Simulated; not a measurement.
# Band-structure calculation, with input and output: K$_{3}$VS$_{4}$ (part 1 of 2)

System: K$_{3}$VS$_{4}$ (Pnma, 32 atoms in the cell).
Method: DFT PBE, scalar-relativistic, plane waves, PAW, no spin polarisation.

The structure derives from an entry of the Crystallography Open Database.

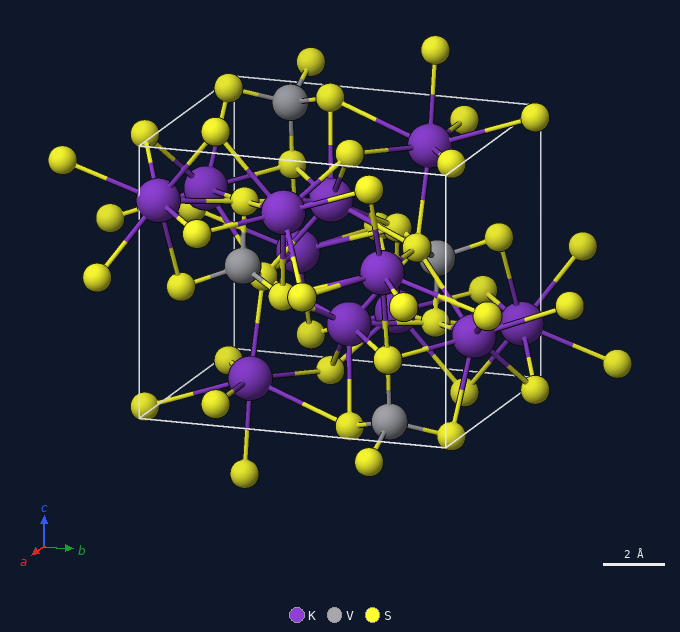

Fig. 1: The input geometry (ball-and-stick view of the cell of the calculation, seen slightly off an axis; bonded neighbours outside the cell are drawn too).

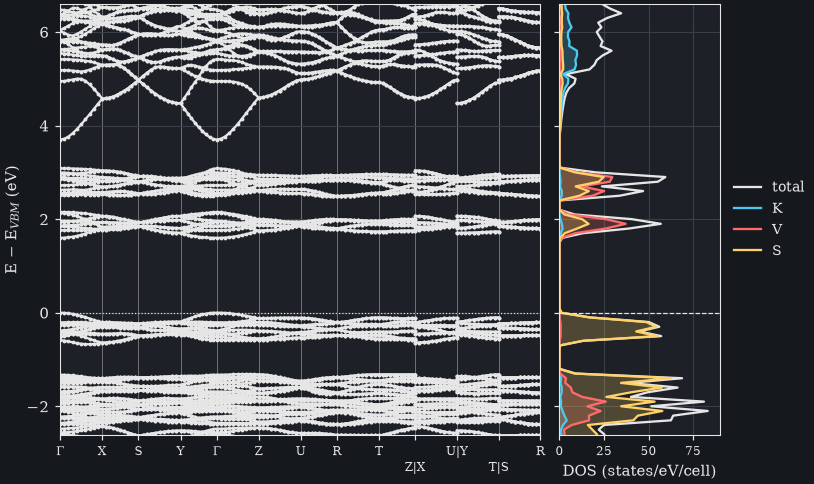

Fig. 2: Band structure along Γ–X–S–Y–Γ–Z–U–R–T–Z|X–U|Y–T|S–R and density of states (projected on Löwdin-orthogonalised atomic shells), with energies from the valence-band top. There is a gap of 1.60 eV on this path, direct, at Γ.

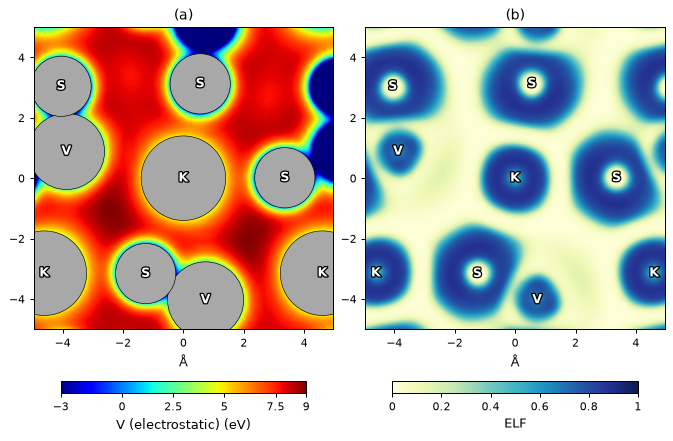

Fig. 3: (a) electrostatic potential (local pseudopotential plus Hartree) felt by an electron; (b) electron localisation function on the (010) plane of the conventional cell. Grey discs, where drawn, cover atomic cores. Atoms in the plane: K, V and S. V–S (2.17 Å): the ELF is about 0.55 at the midpoint. K–S (3.17 Å): the ELF peaks at about 0.90 in the valence shell of S, 0.9 Å from its nucleus, and drops to about 0.05 between the two atoms, which marks a contact without a shared pair. K–S (3.36 Å): the ELF peaks at about 0.90 in the valence shell of S, 0.9 Å from its nucleus, and drops to about 0 between the two atoms (ionic bonding with no shared pair). K–S (3.40 Å): the ELF peaks at about 0.90 in the valence shell of S, 0.9 Å from its nucleus, and drops to about 0.05 between the two atoms (a contact without a shared pair). The strong features right at K and V lie inside the PAW spheres (semicore, d or f shells) and say nothing about bonding. Outside the cores the potential energy rises away from the atoms and is highest about 2.3 Å from the nearest atoms; outside the discs it spans about 11 eV, and its zero is arbitrary. The plotted fields are those of the smooth pseudo-waves, so they aren't physical inside the PAW spheres.

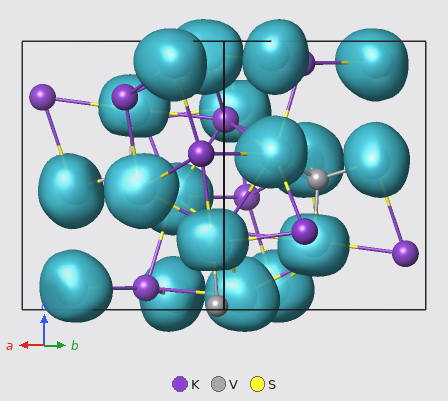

Fig. 4: Isosurface of the ELF at 0.75 (cyan), seen along [110]. Core shells and regions of very low density are left out. Sticks mark near contacts. The outline is the cell set on symmetry axes. Profiles from the grid: V–S (2.16 Å): the ELF is about 0.55 at the midpoint.

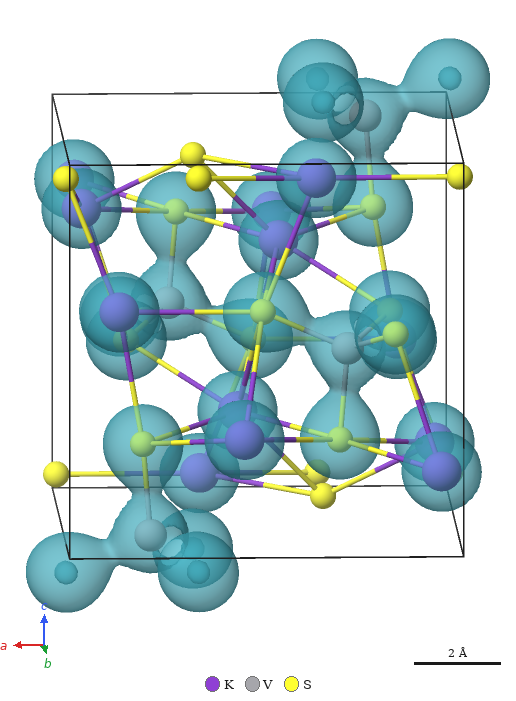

Fig. 5: Isosurface of the valence pseudo-density at 0.6 e/Å³ (cyan), seen at an oblique angle. Sticks mark near contacts. The outline is the cell set on symmetry axes. At this value the density breaks into separate islands; it holds about 65 % of the electrons treated as valence (semicore included). It is pinched off along the K–S (3.17 Å), K–S (3.26 Å) and K–S (3.34 Å) contacts. On the grid the lowest density along these lines, outside the cores, is 0.78 e/Å³ (V–S, 2.16 Å), 0.08 e/Å³ (K–S, 3.17 Å), 0.07 e/Å³ (K–S, 3.26 Å) and 0.06 e/Å³ (K–S, 3.34 Å).

These pictures come from the run below.

Input file
```yaml
crystal:
  lattice:
    - [9.2159339646, 0.0, 0.0]
    - [0.0, 10.7447069704, 0.0]
    - [0.0, 0.0, 9.3122828156]
  atoms:
    - { symbol: K, position: [0.0539571763, 0.9540021655, 0.208618794] }
    - { symbol: K, position: [0.4460428237, 0.0459978345, 0.708618794] }
    - { symbol: K, position: [0.5539571763, 0.5459978345, 0.291381206] }
    - { symbol: K, position: [0.9460428237, 0.4540021655, 0.791381206] }
    - { symbol: K, position: [0.9460428237, 0.0459978345, 0.791381206] }
    - { symbol: K, position: [0.5539571763, 0.9540021655, 0.291381206] }
    - { symbol: K, position: [0.4460428237, 0.4540021655, 0.708618794] }
    - { symbol: K, position: [0.0539571763, 0.5459978345, 0.208618794] }
    - { symbol: K, position: [0.1368733507, 0.25, 0.4189116119] }
    - { symbol: K, position: [0.3631266493, 0.75, 0.9189116119] }
    - { symbol: K, position: [0.6368733507, 0.25, 0.0810883881] }
    - { symbol: K, position: [0.8631266493, 0.75, 0.5810883881] }
    - { symbol: V, position: [0.2165002799, 0.25, 0.9860245898] }
    - { symbol: V, position: [0.2834997201, 0.75, 0.4860245898] }
    - { symbol: V, position: [0.7165002799, 0.25, 0.5139754102] }
    - { symbol: V, position: [0.7834997201, 0.75, 0.0139754102] }
    - { symbol: S, position: [0.0011776961, 0.25, 0.0796358388] }
    - { symbol: S, position: [0.4988223039, 0.75, 0.5796358388] }
    - { symbol: S, position: [0.5011776961, 0.25, 0.4203641612] }
    - { symbol: S, position: [-0.0011776961, 0.75, 0.9203641612] }
    - { symbol: S, position: [0.19704034, 0.25, 0.7543827398] }
    - { symbol: S, position: [0.30295966, 0.75, 0.2543827398] }
    - { symbol: S, position: [0.69704034, 0.25, 0.7456172602] }
    - { symbol: S, position: [0.80295966, 0.75, 0.2456172602] }
    - { symbol: S, position: [0.3311723402, 0.0842397706, 0.0508142437] }
    - { symbol: S, position: [0.1688276598, 0.9157602294, 0.5508142437] }
    - { symbol: S, position: [0.8311723402, 0.4157602294, 0.4491857563] }
    - { symbol: S, position: [0.6688276598, 0.5842397706, 0.9491857563] }
    - { symbol: S, position: [0.6688276598, 0.9157602294, 0.9491857563] }
    - { symbol: S, position: [0.8311723402, 0.0842397706, 0.4491857563] }
    - { symbol: S, position: [0.1688276598, 0.5842397706, 0.5508142437] }
    - { symbol: S, position: [0.3311723402, 0.4157602294, 0.0508142437] }
basis:
  ecutwfc: 420
kpoints:
  mp_grid: { grid: [4, 4, 4] }
  band_path:
    path:
      - [[0.0, 0.0, 0.0], [0.5, 0.0, 0.0], [0.5, 0.5, 0.0], [0.0, 0.5, 0.0], [0.0, 0.0, 0.0], [0.0, 0.0, 0.5], [0.5, 0.0, 0.5], [0.5, 0.5, 0.5], [0.0, 0.5, 0.5], [0.0, 0.0, 0.5]]
      - [[0.5, 0.0, 0.0], [0.5, 0.0, 0.5]]
      - [[0.0, 0.5, 0.0], [0.0, 0.5, 0.5]]
      - [[0.5, 0.5, 0.0], [0.5, 0.5, 0.5]]
    npoints: 10
hamiltonian:
  xc: pbe
scf:
  occupations: { method: gaussian, width: 0.02 }
  n_extra_bands: 80
output:
  forces: true
  stress: true
  eigenvalues: true
  populations: true
  dos: { projected: true, de: 0.02, nscf_kmesh: { grid: [6, 6, 6] } }
  bader: false
  write_density: true
  write_potential: true
  elf: true
  volumetric_format: npy
```

Command:
```bash
dft run input.yaml --threads 8 --pin off --max-ram 22528MiB --backend cpu --events-out ev --progress --plain --runs-dir out
```

What the program printed
```
scf.n_extra_bands = 80 over 128 filled bands (N_el = 256.0): the run solves 208 bands
Engine: dft, aarch64-unknown-linux-gnu
Pseudopotentials: kind: paw
Pseudopotential: K, paw, valence charge 9, recommended cutoff 420 eV (normal), K.paw
Pseudopotential: V, paw, valence charge 13, recommended cutoff 420 eV (normal), V.paw
Pseudopotential: S, paw, valence charge 6, recommended cutoff 420 eV (normal), S.paw
Functional definition: PBE
  parameter kappa = 0.804
  parameter beta = 0.06672455060314922
  exchange = pbe_x(kappa = kappa, mu = beta*pi^2/3)
  correlation = pbe_c(beta = beta)
Crystal: 32 atoms, lattice volume = 922.126 Å³
Basis set: ecut = 420 eV, 18011 PW (Γ), exchange–correlation on 128×144×128 points (8 copies of the dense FFT grid, shifted against one another)
Bands: 208, of which v1, the nominal top of the filled ones, is band 128 counted from 1 (127 counted from 0)
Symmetry: 8 space group operations
Space group: Pnma (ITA 62), of the structure as read, at distance tolerance 9.7e-5 Å
k-points: 27 of 64
Non-local potential: K, projectors of the file, l = 0: 3, l = 1: 2, l = 2: 2
Non-local potential: V, projectors of the file, l = 0: 3, l = 1: 2, l = 2: 3, l = 3: 1
Non-local potential: S, projectors of the file, l = 0: 2, l = 1: 2, l = 2: 2
PAW form: soft (Blöchl's): semilocal exchange-correlation on the pseudo side does not see the compensation charge
PAW one-centre angular grid: K, 110 points (default); XC on 64 Gauss nodes
PAW one-centre angular grid: V, 590 points (default); XC on 64 Gauss nodes
PAW one-centre angular grid: S, 110 points (default); XC on 64 Gauss nodes
Initial density: superposition of atomic densities (neutral atoms: chi_scale 0, normalization atom), corrected by the library's trained network
Initial wavefunctions: pseudopotential atomic-orbital guess
Functional: x = pbe(κ = 0.804, μ = 0.2195149727645171), c = pbe(β = 0.06672455060314922)
SCF iter   1: F=—  HF=-44574.369090 eV  |F-HF|=—  |Δ(HF+E_count)|=         —  Δρ=1.05e-3  dr2=8.43e-3  ethr=1.77e-3  ⟨swp⟩=6.0  Hψ=23455  notcnv=0  defer=1202
preconditioner: auto → Resta (q_TF=auto, 2.204 Å⁻¹)  ε∞=2.8  [insulator: Δε(μ)=1.601 eV  Ē_g=12.999 eV  σ=0.020 eV  W_gap=1.00  n_scr=154 (ndim 8)  ℏωp=17.3 eV  f_vac=0.061  D(μ)=0.00/eV (n_scr^D=0)  ε∞_Penn≈2.8]
SCF iter   2: F=—  HF=-44574.372052 eV  |F-HF|=—  |Δ(HF+E_count)|=   2.96e-3  Δρ=6.50e-4  dr2=4.31e-3  ethr=3.29e-6  ⟨swp⟩=2.6  Hψ=10080  notcnv=0  defer=1634
SCF iter   3: F=—  HF=-44574.374886 eV  |F-HF|=—  |Δ(HF+E_count)|=   2.83e-3  Δρ=1.27e-3  dr2=2.49e-2  ethr=1.68e-6  ⟨swp⟩=2.0  Hψ=7236  notcnv=0  defer=1634  recentre
SCF iter   4: F=—  HF=-44574.373167 eV  |F-HF|=—  |Δ(HF+E_count)|=   1.72e-3  Δρ=1.78e-4  dr2=3.95e-4  ethr=1.68e-6  ⟨swp⟩=2.0  Hψ=7236  notcnv=0  defer=1634
SCF iter   5: F=—  HF=-44574.373174 eV  |F-HF|=—  |Δ(HF+E_count)|=   7.09e-6  Δρ=5.69e-5  dr2=4.80e-5  ethr=1.54e-7  ⟨swp⟩=2.0  Hψ=4888  notcnv=0  defer=1634
SCF iter   6: F=—  HF=-44574.374784 eV  |F-HF|=—  |Δ(HF+E_count)|=   1.61e-3  Δρ=2.16e-5  dr2=1.00e-5  ethr=1.87e-8  ⟨swp⟩=2.0  Hψ=6269  notcnv=0  defer=1634
SCF iter   7: F=—  HF=-44574.374786 eV  |F-HF|=—  |Δ(HF+E_count)|=   2.15e-6  Δρ=8.19e-6  dr2=9.01e-7  ethr=3.91e-9  ⟨swp⟩=2.0  Hψ=4968  notcnv=0  defer=1634
SCF iter   8: F=-44574.374787 eV  HF=-44574.374787 eV  |F-HF|=2.38e-8  |Δ(HF+E_count)|=   3.99e-7  Δρ=2.57e-6  dr2=7.12e-8  ethr=3.91e-11  ⟨swp⟩=17.2  Hψ=47725  notcnv=0
SCF 1 converged in 8 iterations: F = -44574.374787 eV  dr2 = 7.12e-8
  greatest PAW one-centre occupation: 1.000 electrons in one spin orbital (limit 2), on the V atom at site 15 (counted from 0), in its partial waves of l = 0
NSCF: frozen V_eff on 124 k-points
NSCF: frozen V_eff on 64 k-points
SCF converged after 8 iterations
Free energy (F): -44574.374787 eV
Harris-Foulkes:  -44574.374787 eV  (|F-HF|=2.38e-8)
Internal energy: -44574.374787 eV  (E = F + TS)
E sigma→0 (E₀):  -44574.374787 eV
Fermi energy:    4.121035 eV
--- Per-component energies (eV) ---
  E_band       = -2677.543934
  E_kinetic    = 6099.511204
  E_local      = -17727.794093  (includes V_loc(G=0)·N_el)
  E_nonlocal   = 413.895141
  E_hartree    = 6891.802267
  E_xc         = -3699.734099
  E_vxc        = -4040.300045  (∫ρ·V_xc dr)
  E_paw        = -23431.441597  (= ΣΔE_a)
  E_vpaw       = -1206.483194  (= ΣTr[D̂ρ^β])
  E_aug_tail   = 0.001051  (compensation charges beyond the density's cutoff)
  E_ewald      = -13120.614662
  E_smearing   = -0.000000  (= −TS)
  E_closure    = 0.000000  (closes the sum)
  Σ components = -44574.374787   (vs F -44574.374787, Δ=0.00e0)
--- Forces (eV/Å), atoms counted from 1 ---
  atom   1  K     -0.00012181     0.00010086    -0.00032545
  atom   2  K      0.00012181    -0.00010086    -0.00032545
  atom   3  K     -0.00012181    -0.00010086     0.00032545
  atom   4  K      0.00012181     0.00010086     0.00032545
  atom   5  K      0.00012181    -0.00010086     0.00032545
  atom   6  K     -0.00012181     0.00010086     0.00032545
  atom   7  K      0.00012181     0.00010086    -0.00032545
  atom   8  K     -0.00012181    -0.00010086    -0.00032545
  atom   9  K     -0.00031256     0.00000000    -0.00014197
  atom  10  K      0.00031256     0.00000000    -0.00014197
  atom  11  K     -0.00031256     0.00000000     0.00014197
  atom  12  K      0.00031256     0.00000000     0.00014197
  atom  13  V      0.00091939    -0.00000000    -0.00080675
  atom  14  V     -0.00091939    -0.00000000    -0.00080675
  atom  15  V      0.00091939    -0.00000000     0.00080675
  atom  16  V     -0.00091939    -0.00000000     0.00080675
  atom  17  S     -0.00112660    -0.00000000     0.00130285
  atom  18  S      0.00112660     0.00000000     0.00130285
  atom  19  S     -0.00112660    -0.00000000    -0.00130285
  atom  20  S      0.00112660     0.00000000    -0.00130285
  atom  21  S     -0.00049865     0.00000000    -0.00096101
  atom  22  S      0.00049865     0.00000000    -0.00096101
  atom  23  S     -0.00049865     0.00000000     0.00096101
  atom  24  S      0.00049865     0.00000000     0.00096101
  atom  25  S     -0.00008742    -0.00068165     0.00045882
  atom  26  S      0.00008742     0.00068165     0.00045882
  atom  27  S     -0.00008742     0.00068165    -0.00045882
  atom  28  S      0.00008742    -0.00068165    -0.00045882
  atom  29  S      0.00008742     0.00068165    -0.00045882
  atom  30  S     -0.00008742    -0.00068165    -0.00045882
  atom  31  S      0.00008742    -0.00068165     0.00045882
  atom  32  S     -0.00008742     0.00068165     0.00045882
  max |Σ_I F_I| component: 2.17e-19 eV/Å
--- Stress (GPa, compression-positive) ---
        0.000191      -0.000000       0.000000
       -0.000000      -0.001071      -0.000000
        0.000000      -0.000000       0.001119
  P = ⅓ Tr σ = 0.0001 GPa (0.001 kbar)
--- Band table (eV; the first three rows and the last of 27) ---
```

Run time: the PBE single point behind this (32 atoms in its input) took 7.1 min on 8 threads of Arm Neoverse V1, with a peak memory of 15 GiB. The host was shared with other jobs. The program was a development build.
